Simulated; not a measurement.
**Geometry relaxation of MgO (part 1 of 3)**

System: MgO (slab, 40 atoms in the cell).
Method: DFT PBE, scalar-relativistic, plane waves, PAW, no spin polarisation.

The structure derives from an entry of the Crystallography Open Database. The input holds or restrains some coordinates. It belongs to a series of runs on one base structure; here: stripe over 1 of 3 cells, two steps.

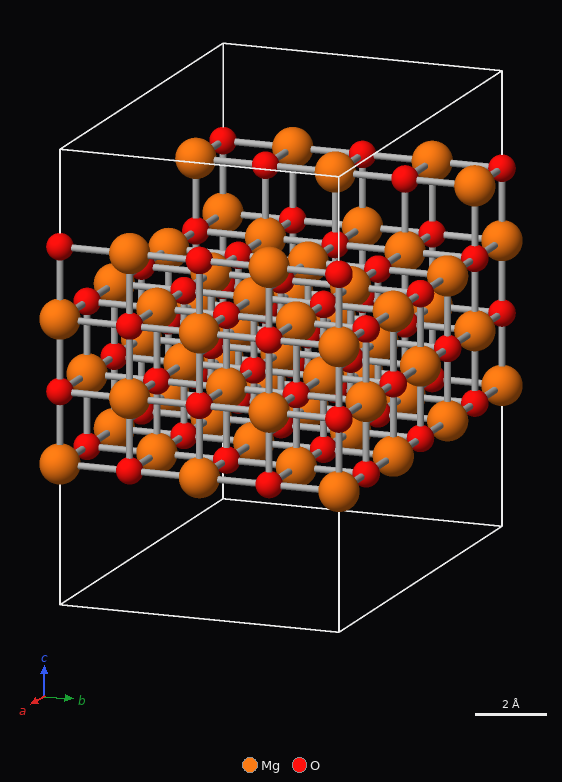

**Figure 1.** The starting structure (ball-and-stick view of the 1 × 2 repeat of the cell, with the vacuum cut short, seen slightly off an axis). An atom can appear more than once, as a periodic image.

## Input
```yaml
crystal:
  lattice:
    - [12.7611135581, 0.0, 0.0]
    - [0.0, 4.2537045194, 0.0]
    - [0.0, 0.0, 18.380556779]
  atoms:
    - { symbol: Mg, position: [0.0, 0.0, 0.081607974] }
    - { symbol: O, position: [0.1666666667, 0.0, 0.081607974] }
    - { symbol: Mg, position: [0.0, 0.5, 0.1973200433] }
    - { symbol: O, position: [0.1666666667, 0.5, 0.1973200433] }
    - { symbol: Mg, position: [0.1666666667, 0.0, 0.1973200433] }
    - { symbol: O, position: [0.0, 0.0, 0.1973200433] }
    - { symbol: Mg, position: [0.1666666667, 0.5, 0.081607974] }
    - { symbol: O, position: [0.0, 0.5, 0.081607974] }
    - { symbol: Mg, position: [0.3333333333, 0.0, 0.081607974] }
    - { symbol: O, position: [0.5, 0.0, 0.081607974] }
    - { symbol: Mg, position: [0.3333333333, 0.5, 0.1973200433] }
    - { symbol: O, position: [0.5, 0.5, 0.1973200433] }
    - { symbol: Mg, position: [0.5, 0.0, 0.1973200433] }
    - { symbol: O, position: [0.3333333333, 0.0, 0.1973200433] }
    - { symbol: Mg, position: [0.5, 0.5, 0.081607974] }
    - { symbol: O, position: [0.3333333333, 0.5, 0.081607974] }
    - { symbol: Mg, position: [0.6666666667, 0.0, 0.081607974] }
    - { symbol: O, position: [0.8333333333, 0.0, 0.081607974] }
    - { symbol: Mg, position: [0.6666666667, 0.5, 0.1973200433] }
    - { symbol: O, position: [0.8333333333, 0.5, 0.1973200433] }
    - { symbol: Mg, position: [0.8333333333, 0.0, 0.1973200433] }
    - { symbol: O, position: [0.6666666667, 0.0, 0.1973200433] }
    - { symbol: Mg, position: [0.8333333333, 0.5, 0.081607974] }
    - { symbol: O, position: [0.6666666667, 0.5, 0.081607974] }
    - { symbol: Mg, position: [0.0, 0.0, 0.3130321126] }
    - { symbol: O, position: [0.1666666667, 0.0, 0.3130321126] }
    - { symbol: Mg, position: [0.1666666667, 0.5, 0.3130321126] }
    - { symbol: O, position: [0.0, 0.5, 0.3130321126] }
    - { symbol: Mg, position: [0.3333333333, 0.0, 0.3130321126] }
    - { symbol: O, position: [0.5, 0.0, 0.3130321126] }
    - { symbol: Mg, position: [0.5, 0.5, 0.3130321126] }
    - { symbol: O, position: [0.3333333333, 0.5, 0.3130321126] }
    - { symbol: Mg, position: [0.6666666667, 0.0, 0.3130321126] }
    - { symbol: O, position: [0.8333333333, 0.0, 0.3130321126] }
    - { symbol: Mg, position: [0.8333333333, 0.5, 0.3130321126] }
    - { symbol: O, position: [0.6666666667, 0.5, 0.3130321126] }
    - { symbol: Mg, position: [0.0, 0.5, 0.4287441819] }
    - { symbol: O, position: [0.1666666667, 0.5, 0.4287441819] }
    - { symbol: Mg, position: [0.1666666667, 0.0, 0.4287441819] }
    - { symbol: O, position: [0.0, 0.0, 0.4287441819] }
basis:
  ecutwfc: 420
kpoints:
  mp_grid: { grid: [2, 6, 1] }
hamiltonian:
  xc: pbe
scf:
  occupations: { method: gaussian, width: 0.05 }
output:
  forces: true
  eigenvalues: true
  populations: true
  write_density: true
  write_potential: true
  elf: true
  volumetric_format: npy
relax:
  adjacent_minimum: "off"
  f_tol: 0.02
  max_steps: 45
  constraints: [{ sites: [0, 1, 6, 7, 8, 9, 14, 15, 16, 17, 22, 23] }]
efield:
  axis: 3
  dipole_correction: true
  ramp_width: 0.04
```

Run on 4 threads of Intel Xeon (Granite Rapids), 16 GiB of memory available, shared host.

Launched with:
```bash
dft run input.yaml --threads 4 --pin off --max-ram 11264MiB --backend cpu --events-out ev --progress --plain --runs-dir out
```

## The program's output
```
Engine: dft, x86_64-unknown-linux-gnu
Pseudopotentials: kind: paw
Pseudopotential: Mg, paw, valence charge 10, recommended cutoff 420 eV (normal), Mg.paw
Pseudopotential: O, paw, valence charge 6, recommended cutoff 420 eV (normal), O.paw
Functional definition: PBE
  parameter kappa = 0.804
  parameter beta = 0.06672455060314922
  exchange = pbe_x(kappa = kappa, mu = beta*pi^2/3)
  correlation = pbe_c(beta = beta)
Crystal: 40 atoms, lattice volume = 997.734 Å³
Basis set: ecut = 420 eV, 19505 PW (Γ), exchange–correlation on 180×60×250 points (8 copies of the dense FFT grid, shifted against one another)
Bands: 200, of which v1, the nominal top of the filled ones, is band 160 counted from 1 (159 counted from 0)
Symmetry: 4 space group operations
Space group: Pma2 (ITA 28), of the structure as read, at distance tolerance 1.0e-4 Å
k-points: 8 of 12
Non-local potential: Mg, projectors of the file, l = 0: 3, l = 1: 2, l = 2: 1
Non-local potential: O, projectors of the file, l = 0: 2, l = 1: 2, l = 2: 1
PAW form: soft (Blöchl's): semilocal exchange-correlation on the pseudo side does not see the compensation charge
PAW one-centre angular grid: Mg, 110 points (default); XC on 64 Gauss nodes
PAW one-centre angular grid: O, 110 points (default); XC on 64 Gauss nodes
Initial density: superposition of atomic densities (neutral atoms: chi_scale 0, normalization atom), corrected by the library's trained network
Initial wavefunctions: pseudopotential atomic-orbital guess
Functional: x = pbe(κ = 0.804, μ = 0.2195149727645171), c = pbe(β = 0.06672455060314922)
SCF iter   1: F=—  HF=-49874.129147 eV  |F-HF|=—  |Δ(HF+E_count)|=         —  Δρ=1.37e-3  dr2=4.62e-2  ethr=1.77e-3  p=-0.149 e·Å  D=-2.70e-2 V/Å  ΔV_dip=0.50 eV  dr2_dipole=4.24e-3  V_vac-E_F(+/−)=3.81/3.31 eV  ⟨swp⟩=7.8  Hψ=6649  notcnv=0  defer=66
efield: sawtooth ramp at fractional position 0.7352 (placed from the atoms, in the widest stretch of the axis that holds none; the zero of the levels goes with the place), width 0.0400; the density the first Hamiltonian is built on has a dipole p = -0.149 e·Å; the dipole correction subtracts the counter field D = -2.70e-2 V/Å, which shifts the + side's vacuum level by +0.50 eV against the − side's; the planar-averaged density in the ramp window peaks in size at 6.5e-5 e/Å³
preconditioner: auto → Resta (q_TF=auto, 2.257 Å⁻¹)  ε∞=2.4  [insulator: Δε(μ)=2.567 eV  Ē_g=12.660 eV  σ=0.050 eV  W_gap=1.00  n_scr=202 (ndim 8)  ℏωp=14.9 eV  f_vac=0.556  D(μ)=0.00/eV (n_scr^D=0)  ε∞_Penn≈2.4  vacuum switching on, ρ_ref=1.2e-2 e/Å³]
SCF iter   2: F=—  HF=-49874.124403 eV  |F-HF|=—  |Δ(HF+E_count)|=   4.74e-3  Δρ=8.35e-4  dr2=6.09e-3  ethr=1.44e-5  p=-0.080 e·Å  D=-1.44e-2 V/Å  ΔV_dip=0.27 eV  dr2_dipole=8.25e-5  V_vac-E_F(+/−)=3.61/3.35 eV  ⟨swp⟩=3.0  Hψ=2741  notcnv=0  defer=275
SCF iter   3: F=—  HF=-49874.119724 eV  |F-HF|=—  |Δ(HF+E_count)|=   4.68e-3  Δρ=4.14e-4  dr2=1.79e-3  ethr=1.90e-6  p=-0.061 e·Å  D=-1.11e-2 V/Å  ΔV_dip=0.20 eV  dr2_dipole=4.39e-6  V_vac-E_F(+/−)=3.54/3.33 eV  ⟨swp⟩=2.0  Hψ=2010  notcnv=0  defer=275
SCF iter   4: F=—  HF=-49874.119950 eV  |F-HF|=—  |Δ(HF+E_count)|=   2.26e-4  Δρ=1.74e-4  dr2=2.27e-4  ethr=5.61e-7  p=-0.059 e·Å  D=-1.07e-2 V/Å  ΔV_dip=0.20 eV  dr2_dipole=4.47e-6  V_vac-E_F(+/−)=3.51/3.31 eV  ⟨swp⟩=2.0  Hψ=2011  notcnv=0  defer=275
SCF iter   5: F=—  HF=-49874.120043 eV  |F-HF|=—  |Δ(HF+E_count)|=   9.32e-5  Δρ=7.31e-5  dr2=4.70e-5  ethr=7.08e-8  p=-0.060 e·Å  D=-1.09e-2 V/Å  ΔV_dip=0.20 eV  dr2_dipole=1.04e-7  V_vac-E_F(+/−)=3.50/3.29 eV  ⟨swp⟩=2.0  Hψ=1870  notcnv=0  defer=275
iter 6 did not close the SCF: its close was put off until two iterations running show no level that it waits for move by more than its bar (scf_convergence_deferred on its scf_iter line)
SCF iter   6: F=-49874.120041 eV  HF=-49874.120036 eV  |F-HF|=4.10e-6  |Δ(HF+E_count)|=   6.83e-6  Δρ=1.94e-5  dr2=2.94e-6  ethr=3.12e-9  p=-0.060 e·Å  D=-1.10e-2 V/Å  ΔV_dip=0.20 eV  dr2_dipole=4.74e-11  V_vac-E_F(+/−)=3.49/3.29 eV  ⟨swp⟩=31.1  Hψ=18980  notcnv=0
iter 7 did not close the SCF: its close was put off until two iterations running show no level that it waits for move by more than its bar (scf_convergence_deferred on its scf_iter line)
SCF iter   7: F=-49874.120041 eV  HF=-49874.120041 eV  |F-HF|=8.99e-7  |Δ(HF+E_count)|=   4.04e-6  Δρ=7.59e-6  dr2=5.38e-7  ethr=9.20e-10  p=-0.061 e·Å  D=-1.10e-2 V/Å  ΔV_dip=0.20 eV  dr2_dipole=6.37e-10  V_vac-E_F(+/−)=3.49/3.29 eV  ⟨swp⟩=16.1  Hψ=13222  notcnv=0
iter 8 did not close the SCF: its close was put off until two iterations running show no level that it waits for move by more than its bar (scf_convergence_deferred on its scf_iter line)
SCF iter   8: F=-49874.120042 eV  HF=-49874.120042 eV  |F-HF|=7.18e-8  |Δ(HF+E_count)|=   1.04e-6  Δρ=2.71e-6  dr2=5.98e-8  ethr=1.68e-10  p=-0.061 e·Å  D=-1.10e-2 V/Å  ΔV_dip=0.20 eV  dr2_dipole=3.32e-10  V_vac-E_F(+/−)=3.49/3.29 eV  ⟨swp⟩=15.1  Hψ=12198  notcnv=0
iter 9 did not close the SCF: its close was put off until two iterations running show no level that it waits for move by more than its bar (scf_convergence_deferred on its scf_iter line)
SCF iter   9: F=-49874.120042 eV  HF=-49874.120042 eV  |F-HF|=2.22e-9  |Δ(HF+E_count)|=   9.53e-8  Δρ=7.13e-7  dr2=4.84e-9  ethr=1.87e-11  p=-0.061 e·Å  D=-1.10e-2 V/Å  ΔV_dip=0.20 eV  dr2_dipole=1.82e-13  V_vac-E_F(+/−)=3.49/3.29 eV  ⟨swp⟩=11.9  Hψ=10957  notcnv=0
SCF iter  10: F=-49874.120042 eV  HF=-49874.120042 eV  |F-HF|=1.67e-10  |Δ(HF+E_count)|=   3.70e-9  Δρ=3.90e-7  dr2=1.31e-9  ethr=1.51e-12  p=-0.061 e·Å  D=-1.10e-2 V/Å  ΔV_dip=0.20 eV  dr2_dipole=3.58e-13  V_vac-E_F(+/−)=3.49/3.29 eV  ⟨swp⟩=8.0  Hψ=9487  notcnv=0
SCF 1 converged in 10 iterations: F = -49874.120042 eV  dr2 = 1.31e-9
  greatest PAW one-centre occupation: 1.000 electrons in one spin orbital (limit 2), on the Mg atom at site 20 (counted from 0), in its partial waves of l = 0
relax step   1: F+E_penalty+E_count = -49874.12004164 eV  Δ(F+E_penalty+E_count) = +0.000e0 eV  max|allowed force component| = 1.623e0 eV/Å  Δτ_max = 0.0000 Å  (10 SCF iters, dr2 threshold 1.00e-5 eV, accepted)
Initial density: handed on by an earlier stage of this run
Initial wavefunctions: those handed on with the density
iter 1 solved again at ethr=4.64e-5 eV; its pass at ethr=3.10e-3 eV (dr2=1.48e-1 eV) is discarded
SCF iter   1: F=—  HF=-49874.636243 eV  |F-HF|=—  |Δ(HF+E_count)|=         —  Δρ=3.10e-3  dr2=1.53e-1  ethr=4.64e-5  p=-0.061 e·Å  D=-1.10e-2 V/Å  ΔV_dip=0.20 eV  dr2_dipole=5.12e-3  V_vac-E_F(+/−)=3.50/3.30 eV  ⟨swp⟩=1.9  Hψ=5050  notcnv=0  defer=269
efield: sawtooth ramp at fractional position 0.7352 (handed on by an earlier solve), width 0.0400; the density the first Hamiltonian is built on has a dipole p = -0.061 e·Å; the dipole correction subtracts the counter field D = -1.10e-2 V/Å, which shifts the + side's vacuum level by +0.20 eV against the − side's; the planar-averaged density in the ramp window peaks in size at 6.5e-6 e/Å³
preconditioner: auto → Resta (q_TF=auto, 2.257 Å⁻¹)  ε∞=2.4  [insulator: Δε(μ)=2.876 eV  Ē_g=12.689 eV  σ=0.050 eV  W_gap=1.00  n_scr=202 (ndim 8)  ℏωp=14.9 eV  f_vac=0.559  D(μ)=0.00/eV (n_scr^D=0)  ε∞_Penn≈2.4  vacuum switching on, ρ_ref=1.2e-2 e/Å³]
SCF iter   2: F=—  HF=-49874.598348 eV  |F-HF|=—  |Δ(HF+E_count)|=   3.79e-2  Δρ=1.53e-3  dr2=2.94e-2  ethr=4.64e-5  p=-0.117 e·Å  D=-2.12e-2 V/Å  ΔV_dip=0.39 eV  dr2_dipole=3.10e-4  V_vac-E_F(+/−)=3.61/3.22 eV  ⟨swp⟩=2.0  Hψ=1861  notcnv=0  defer=269
SCF iter   3: F=—  HF=-49874.590323 eV  |F-HF|=—  |Δ(HF+E_count)|=   8.02e-3  Δρ=1.07e-3  dr2=9.89e-3  ethr=9.18e-6  p=-0.132 e·Å  D=-2.40e-2 V/Å  ΔV_dip=0.44 eV  dr2_dipole=2.99e-5  V_vac-E_F(+/−)=3.69/3.25 eV  ⟨swp⟩=2.0  Hψ=2168  notcnv=0  defer=269
SCF iter   4: F=—  HF=-49874.588784 eV  |F-HF|=—  |Δ(HF+E_count)|=   1.54e-3  Δρ=2.57e-4  dr2=5.96e-4  ethr=3.09e-6  p=-0.136 e·Å  D=-2.47e-2 V/Å  ΔV_dip=0.45 eV  dr2_dipole=8.01e-8  V_vac-E_F(+/−)=3.68/3.22 eV  ⟨swp⟩=2.0  Hψ=2066  notcnv=0  defer=270
SCF iter   5: F=—  HF=-49874.589045 eV  |F-HF|=—  |Δ(HF+E_count)|=   2.61e-4  Δρ=8.29e-5  dr2=6.31e-5  ethr=1.86e-7  p=-0.136 e·Å  D=-2.47e-2 V/Å  ΔV_dip=0.45 eV  dr2_dipole=9.13e-8  V_vac-E_F(+/−)=3.68/3.23 eV  ⟨swp⟩=2.5  Hψ=2430  notcnv=0  defer=270
SCF iter   6: F=-49874.589057 eV  HF=-49874.589063 eV  |F-HF|=6.06e-6  |Δ(HF+E_count)|=   1.82e-5  Δρ=4.41e-5  dr2=1.68e-5  ethr=1.97e-8  p=-0.137 e·Å  D=-2.48e-2 V/Å  ΔV_dip=0.46 eV  dr2_dipole=4.04e-8  V_vac-E_F(+/−)=3.68/3.23 eV  ⟨swp⟩=27.9  Hψ=17987  notcnv=0
SCF 2 converged in 6 iterations: F = -49874.589057 eV  dr2 = 1.68e-5
[... from here on the iterations of each SCF are left out, up to the last one ...]
relax step   2: F+E_penalty+E_count = -49874.58905695 eV  Δ(F+E_penalty+E_count) = -4.690e-1 eV  max|allowed force component| = 8.370e-1 eV/Å  Δτ_max = 0.1172 Å  (6 SCF iters, dr2 threshold 1.00e-4 eV, accepted)
efield: sawtooth ramp at fractional position 0.7352 (handed on by an earlier solve), width 0.0400; the density the first Hamiltonian is built on has a dipole p = -0.137 e·Å; the dipole correction subtracts the counter field D = -2.48e-2 V/Å, which shifts the + side's vacuum level by +0.46 eV against the − side's; the planar-averaged density in the ramp window peaks in size at 7.2e-6 e/Å³
preconditioner: auto → Resta (q_TF=auto, 2.257 Å⁻¹)  ε∞=2.4  [insulator: Δε(μ)=3.153 eV  Ē_g=12.791 eV  σ=0.050 eV  W_gap=1.00  n_scr=202 (ndim 8)  ℏωp=14.9 eV  f_vac=0.559  D(μ)=0.00/eV (n_scr^D=0)  ε∞_Penn≈2.4  vacuum switching on, ρ_ref=1.2e-2 e/Å³]
SCF 3 converged in 6 iterations: F = -49874.816199 eV  dr2 = 1.09e-5
relax step   3: F+E_penalty+E_count = -49874.81619852 eV  Δ(F+E_penalty+E_count) = -2.271e-1 eV  max|allowed force component| = 3.697e-1 eV/Å  Δτ_max = 0.0794 Å  (6 SCF iters, dr2 threshold 4.38e-5 eV, accepted)
efield: sawtooth ramp at fractional position 0.7352 (handed on by an earlier solve), width 0.0400; the density the first Hamiltonian is built on has a dipole p = -0.179 e·Å; the dipole correction subtracts the counter field D = -3.25e-2 V/Å, which shifts the + side's vacuum level by +0.60 eV against the − side's; the planar-averaged density in the ramp window peaks in size at 7.9e-6 e/Å³
preconditioner: auto → Resta (q_TF=auto, 2.257 Å⁻¹)  ε∞=2.3  [insulator: Δε(μ)=3.116 eV  Ē_g=12.821 eV  σ=0.050 eV  W_gap=1.00  n_scr=202 (ndim 8)  ℏωp=14.9 eV  f_vac=0.558  D(μ)=0.00/eV (n_scr^D=0)  ε∞_Penn≈2.3  vacuum switching on, ρ_ref=1.2e-2 e/Å³]
SCF 4 converged in 6 iterations: F = -49874.885357 eV  dr2 = 1.68e-5
relax step   4: F+E_penalty+E_count = -49874.88535669 eV  Δ(F+E_penalty+E_count) = -6.916e-2 eV  max|allowed force component| = 2.123e-1 eV/Å  Δτ_max = 0.2000 Å  (6 SCF iters, dr2 threshold 2.67e-5 eV, accepted)
efield: sawtooth ramp at fractional position 0.7352 (handed on by an earlier solve), width 0.0400; the density the first Hamiltonian is built on has a dipole p = -0.132 e·Å; the dipole correction subtracts the counter field D = -2.40e-2 V/Å, which shifts the + side's vacuum level by +0.44 eV against the − side's; the planar-averaged density in the ramp window peaks in size at 8.1e-6 e/Å³
preconditioner: auto → Resta (q_TF=auto, 2.257 Å⁻¹)  ε∞=2.4  [insulator: Δε(μ)=3.126 eV  Ē_g=12.769 eV  σ=0.050 eV  W_gap=1.00  n_scr=202 (ndim 8)  ℏωp=14.9 eV  f_vac=0.559  D(μ)=0.00/eV (n_scr^D=0)  ε∞_Penn≈2.4  vacuum switching on, ρ_ref=1.2e-2 e/Å³]
SCF 5 converged in 6 iterations: F = -49874.910769 eV  dr2 = 3.30e-6
  greatest PAW one-centre occupation: 1.000 electrons in one spin orbital (limit 2), on the Mg atom at site 12 (counted from 0), in its partial waves of l = 0
relax step   5: F+E_penalty+E_count = -49874.91076941 eV  Δ(F+E_penalty+E_count) = -2.541e-2 eV  max|allowed force component| = 3.044e-2 eV/Å  Δτ_max = 0.0704 Å  (6 SCF iters, dr2 threshold 8.79e-6 eV, accepted)
SCF iter   1: F=—  HF=-49874.916357 eV  |F-HF|=—  |Δ(HF+E_count)|=         —  Δρ=9.14e-5  dr2=1.29e-4  ethr=6.23e-7  p=-0.157 e·Å  D=-2.85e-2 V/Å  ΔV_dip=0.52 eV  dr2_dipole=1.10e-6  V_vac-E_F(+/−)=3.75/3.23 eV  ⟨swp⟩=2.0  Hψ=2552  notcnv=0  defer=184
efield: sawtooth ramp at fractional position 0.7352 (handed on by an earlier solve), width 0.0400; the density the first Hamiltonian is built on has a dipole p = -0.157 e·Å; the dipole correction subtracts the counter field D = -2.85e-2 V/Å, which shifts the + side's vacuum level by +0.52 eV against the − side's; the planar-averaged density in the ramp window peaks in size at 8.1e-6 e/Å³
preconditioner: auto → Resta (q_TF=auto, 2.257 Å⁻¹)  ε∞=2.4  [insulator: Δε(μ)=3.112 eV  Ē_g=12.780 eV  σ=0.050 eV  W_gap=1.00  n_scr=202 (ndim 8)  ℏωp=14.9 eV  f_vac=0.559  D(μ)=0.00/eV (n_scr^D=0)  ε∞_Penn≈2.4  vacuum switching on, ρ_ref=1.2e-2 e/Å³]
SCF iter   2: F=—  HF=-49874.916328 eV  |F-HF|=—  |Δ(HF+E_count)|=   2.94e-5  Δρ=4.43e-5  dr2=2.48e-5  ethr=4.03e-8  p=-0.158 e·Å  D=-2.87e-2 V/Å  ΔV_dip=0.53 eV  dr2_dipole=4.66e-8  V_vac-E_F(+/−)=3.75/3.22 eV  ⟨swp⟩=2.0  Hψ=2314  notcnv=0  defer=182
SCF iter   3: F=—  HF=-49874.911026 eV  |F-HF|=—  |Δ(HF+E_count)|=   5.30e-3  Δρ=2.82e-5  dr2=5.70e-6  ethr=7.75e-9  p=-0.158 e·Å  D=-2.87e-2 V/Å  ΔV_dip=0.53 eV  dr2_dipole=2.81e-8  V_vac-E_F(+/−)=3.75/3.22 eV  ⟨swp⟩=2.0  Hψ=2602  notcnv=0  defer=182
SCF iter   4: F=—  HF=-49874.911025 eV  |F-HF|=—  |Δ(HF+E_count)|=   6.70e-7  Δρ=1.04e-5  dr2=5.43e-7  ethr=1.78e-9  p=-0.159 e·Å  D=-2.88e-2 V/Å  ΔV_dip=0.53 eV  dr2_dipole=1.86e-9  V_vac-E_F(+/−)=3.75/3.22 eV  ⟨swp⟩=2.0  Hψ=1962  notcnv=0  defer=182
SCF iter   5: F=—  HF=-49874.911026 eV  |F-HF|=—  |Δ(HF+E_count)|=   5.46e-7  Δρ=5.29e-6  dr2=2.04e-7  ethr=3.13e-11  p=-0.159 e·Å  D=-2.88e-2 V/Å  ΔV_dip=0.53 eV  dr2_dipole=3.37e-9  V_vac-E_F(+/−)=3.75/3.22 eV  ⟨swp⟩=17.4  Hψ=13466  notcnv=0
SCF iter   6: F=-49874.911026 eV  HF=-49874.911026 eV  |F-HF|=8.24e-9  |Δ(HF+E_count)|=   5.28e-8  Δρ=1.56e-6  dr2=1.38e-8  ethr=3.13e-11  p=-0.159 e·Å  D=-2.88e-2 V/Å  ΔV_dip=0.53 eV  dr2_dipole=5.29e-11  V_vac-E_F(+/−)=3.75/3.22 eV  ⟨swp⟩=10.0  Hψ=10462  notcnv=0
SCF 6 converged in 6 iterations: F = -49874.911026 eV  dr2 = 1.38e-8
relax step   6: F+E_penalty+E_count = -49874.91102575 eV  Δ(F+E_penalty+E_count) = -2.563e-4 eV  max|allowed force component| = 4.113e-3 eV/Å  Δτ_max = 0.0030 Å  (6 SCF iters, accepted)
```

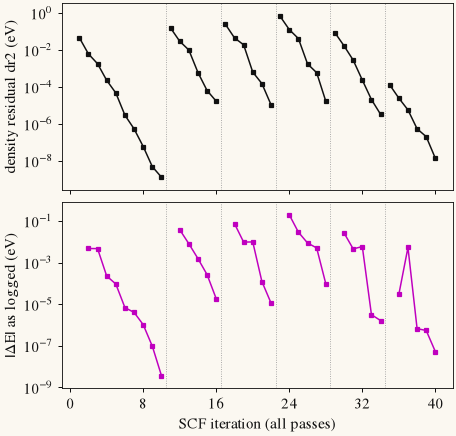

**Figure 2.** Convergence of the self-consistent field: density residual dr2 and size of the energy change against the SCF iteration. The dotted lines part the SCF passes of the relaxation: geometry steps, rejected trials and re-solves on a re-selected basis. The 6 passes take 6 to 10 iterations each, 40 in all.

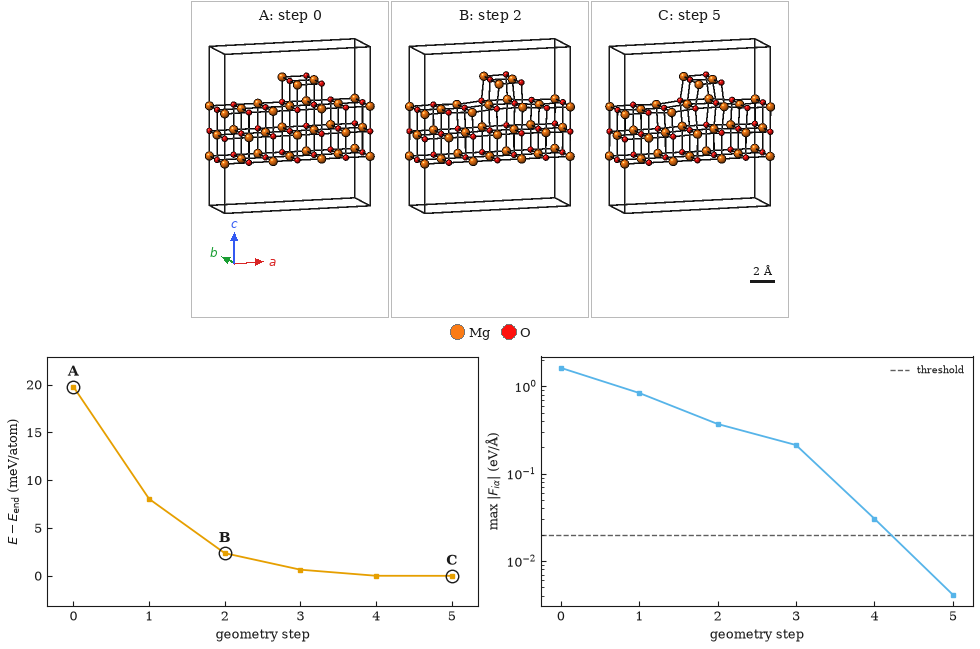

**Figure 3.** Frames of the restrained relaxation (ball-and-stick view of the cell of the calculation, with the vacuum cut short (origin shifted), seen slightly off an axis) above the curves, on which the letters mark them (the first geometry is step 0 here and step 1 in the log).
